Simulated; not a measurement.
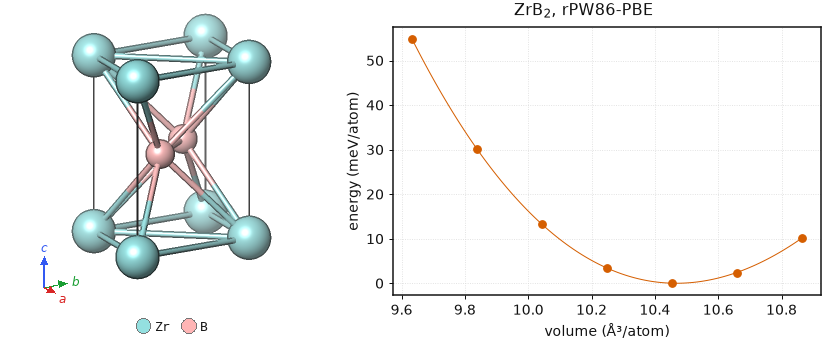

The plot gives the computed energy against volume for ZrB₂, space group P6/mmm (No. 191). The conventional cell is drawn beside the plot.

Cell as given: a = 3.170 Å, b = 3.170 Å, c = 3.533 Å, α = 90.00°, β = 90.00°, γ = 120.00°; 3 atoms.

How it was computed, with an electronic-structure code: plane-wave DFT, no spin polarisation; energies at scaled volumes of the given cell, shape and fractions fixed, counted from the fit's minimum, third-order Birch-Murnaghan fit. Level: rPW86-PBE.

```
       setting       value
        k mesh     10×10×8
   occupations    Gaussian
smearing width      0.1 eV
    potentials  built-in PAW
   wave cutoff      420 eV
density cutoff     1680 eV
```

This calculation gives: equilibrium volume 10.47 Å³/atom and bulk modulus 230 GPa.

Now the level changes from rPW86-PBE with rPW86-PBE to PBE. The second calculation uses k mesh 10×10×8, smearing width 0.05 eV and occupations Fermi–Dirac. What happens?

The equilibrium volume falls from 10.47 to 10.28 Å³/atom (−1.8 %) and the bulk modulus rises from 230 to 239 GPa (+3.9 %).

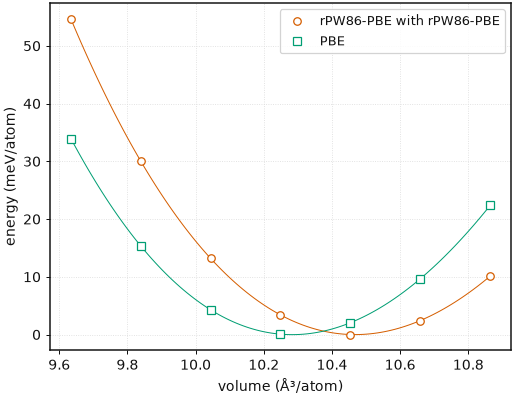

The two results together.

For rPW86-PBE with rPW86-PBE, limits of the calculation: the functional was run on potentials made for another functional; the atomic fractions, and in a volume scan the shape, are frozen while scaling, which makes layered, chain and framework solids too stiff.

For PBE, limits of the calculation: the atomic fractions, and in a volume scan the shape, are frozen while scaling, which makes layered, chain and framework solids too stiff.

V0 and the bulk modulus come from third-order Birch–Murnaghan fits.

Wall time of the runs with 3 atoms in the input: rPW86-PBE single point (7 runs), 0.96 to 1.3 s each on 2 threads; PBE single point (7 runs), 1.4 to 1.9 s each on one thread; rPW86-PBE equation of state, 7.2 s on 2 threads; PBE equation of state, 11 s on one thread. They ran on Arm Neoverse V2 or Intel Xeon at 2.3 GHz. The times give a sense of scale, and aren't a controlled comparison. The hosts were shared, so the times are rough. The program was a development build.
